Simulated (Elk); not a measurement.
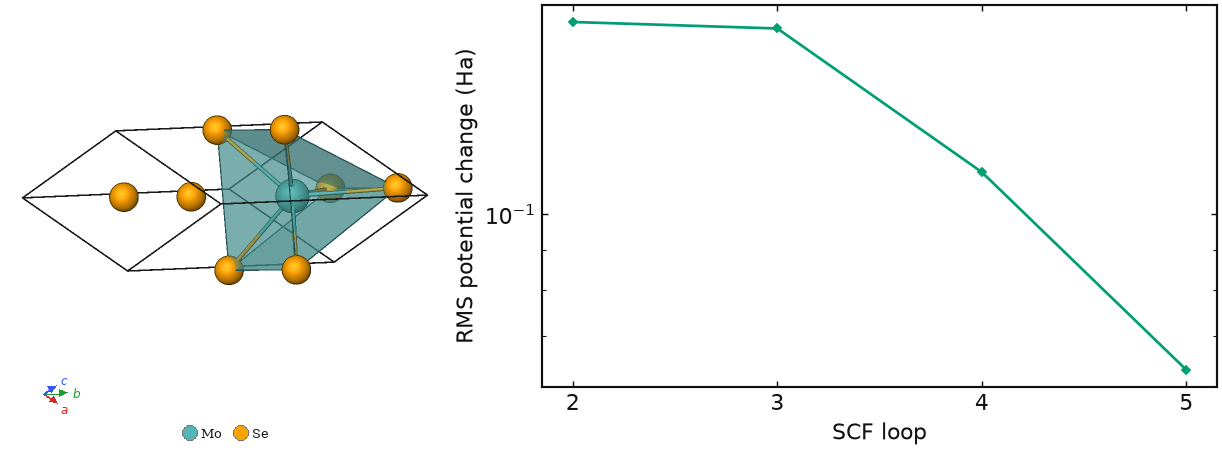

Beside the plot: the structure.

Convergence history. SCF loops of a calculation: RMS potential change. MoSe2 (P1, 3 atoms in the cell; equal xy, yz and zx shear strains of −1 %); DFT, PBE, all-electron APW+lo, Dirac cores, scalar-relativistic bands (Elk 11.2.3, patched build); R·Gmax 8, smearing of 0.054 eV, 12×12×12 k-mesh. The target for the potential change is 10⁻⁶ Ha, and the program also tests an averaged energy change.

It was still iterating, at step 5, when the time limit ended it. The potential change is still falling at the last step (down to 0.06). The potential change starts near 0.18 and ends near 0.06 Ha.

The Elk run behind this (3 atoms in its input) was stopped at its time limit after 13 min of wall time on one thread of Intel Xeon 6975P-C (Granite Rapids). Launch command: `OMP_NUM_THREADS=1 elk`. The host was shared, so the time is rough.
